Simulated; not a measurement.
The calculation's input:

```
crystal:
  lattice:
    - [3.3222601882, 0.0, 0.0]
    - [-1.6611300941, 2.877161721, 0.0]
    - [0.0, 0.0, 13.54295655]
  atoms:
    - { symbol: Mo, position: [0.66666667, 0.33333333, 0.75] }
    - { symbol: Mo, position: [0.33333333, 0.66666667, 0.25] }
    - { symbol: Se, position: [0.33333333, 0.66666667, 0.87222232] }
    - { symbol: Se, position: [0.66666667, 0.33333333, 0.37222232] }
    - { symbol: Se, position: [0.33333333, 0.66666667, 0.62777768] }
    - { symbol: Se, position: [0.66666667, 0.33333333, 0.12777768] }
basis:
  ecutwfc: 420
kpoints:
  mp_grid: { grid: [12, 12, 2] }
hamiltonian:
  xc: pbe
scf:
  occupations: { method: gaussian, width: 0.02 }
output:
  forces: true
  stress: true
  eigenvalues: true
  write_density: true
  write_potential: true
  elf: true
  volumetric_format: npy
relax:
  adjacent_minimum: "off"
  f_tol: 0.01
  max_steps: 80
  cell: { stress_tol: 0.05 }
```

Run with:

```sh
dft run input.yaml --threads 1 --pin off --max-ram 2560MiB --backend cpu --events-out ev --progress --plain --runs-dir out
```

Below, planes, directions and counts refer to the conventional cell (a = 3.32 Å, b = 3.32 Å, c = 14.83 Å, α = 90.00°, β = 90.00°, γ = 120.00°).

The fields are those of the relaxed geometry.

Space group P6₃/mmc; a cell that goes back to a database of computed crystals (as listed there, or changed since), not necessarily the ambient phase; started from the database_194 prototype, which need not be the ambient phase; computed without spin polarisation.

All numbers below come from an electronic-structure code, DFT PBE, scalar-relativistic, plane waves, PAW.

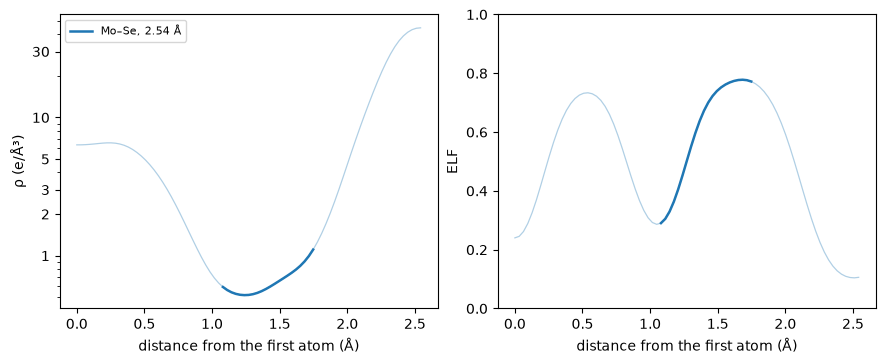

MoSe$_{2}$. Valence electron density and ELF along straight lines between neighbouring atoms. Thin, pale parts lie inside the atomic spheres.

In a PAW calculation such maps are meaningful between the atoms, not at the nuclei.

Q: What can be read from the curves?

A: Mo–Se (2.54 Å): ρ is about 0.52 e/Å³ halfway; the ELF is about 0.50 at the midpoint.

Timing: the PBE cell relaxation behind this (6 atoms in its input) needed 2.1 min of wall time on one thread of Intel Xeon Platinum 8375C (Ice Lake), with a peak memory of 0.56 GiB. The host was shared with other jobs. The program was a development build.
